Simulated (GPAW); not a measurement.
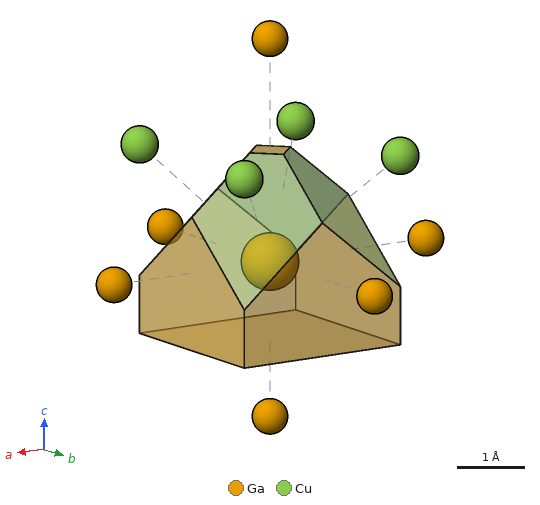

Voronoi–Dirichlet polyhedron, computed geometrically; every face belongs to one neighbour and no atomic radii are used. Central atom: Ga (2h) in Ga2Cu; faces take the colour of the neighbour behind them. Origin: an entry of the Crystallography Open Database, as set up for an electronic-structure calculation.

Ga2Cu, space group P4/mmm (No. 123), a = 2.830 Å, b = 2.830 Å, c = 5.839 Å, α = 90.00°, β = 90.00°, γ = 90.00°

```
site  Wyckoff       x       y       z
  Ga       2h  0.5000  0.5000  0.7050
  Cu       1a  0.0000  0.0000  0.0000
```

What is the volume of this Voronoi cell?

Answer. 16.5 Å³, against a mean of 15.6 Å³ per atom in this structure.

Give the Voronoi index ⟨n3,n4,n5,n6,…⟩ (numbers of faces with 3, 4, 5, 6 … edges).

Answer. 10 faces, index ⟨0,2,8,0⟩: the ten-faced cell of a bicapped square antiprism.

Which neighbours share a face with the central atom?

Answer. 6 Ga (62 % of the solid angle) and 4 Cu (38 % of the solid angle).

Timing: a run of the PBE single point behind this (3 atoms in its input) took 13 s on one thread of AMD EPYC 9R14 (Zen 4). The host was shared with other jobs.
